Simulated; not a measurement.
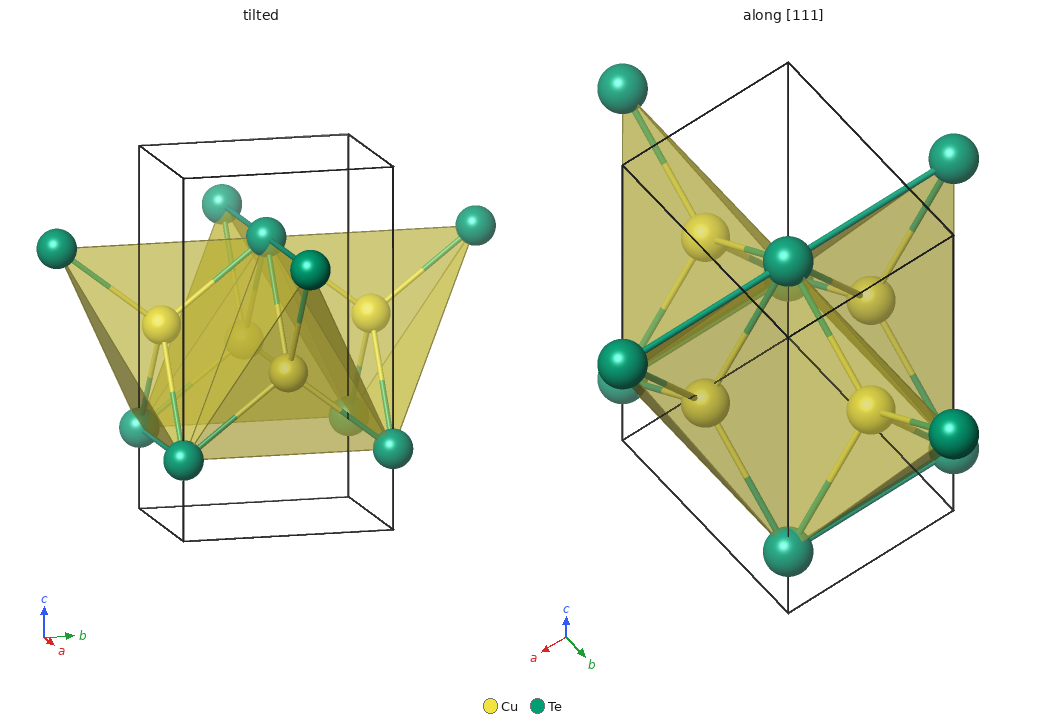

Crystal structure, polyhedral style, seen slightly off an axis and along [111]. The lines enclose the conventional unit cell; boundary atoms appear with their images. Some neighbours outside the box are added. Cell: a = 3.100 Å, b = 4.020 Å, c = 6.860 Å, α = 90.00°, β = 90.00°, γ = 90.00°.

Its composition is CuTe. The lattice is primitive orthorhombic and the space group Pmmn (No. 59). Atoms per cell: 4 (2 Cu, 2 Te). About every Te there are four Cu and two Te (about 2.5 to 2.7 Å to Cu, 3.1 Å to Te). Not all metal-metal contacts are counted. The bonds build CuTe layers parallel to (001).

Starting structure: a structure as deposited in the Crystallography Open Database. Earlier steps of the study may have refined or changed the cell and positions. It was set up as input for a calculation with the program.

Time and hardware: the LDA single point behind this (4 atoms in its input) was stopped at its time limit after 52 s of wall time on one thread (processor not recorded). The program was a development build.
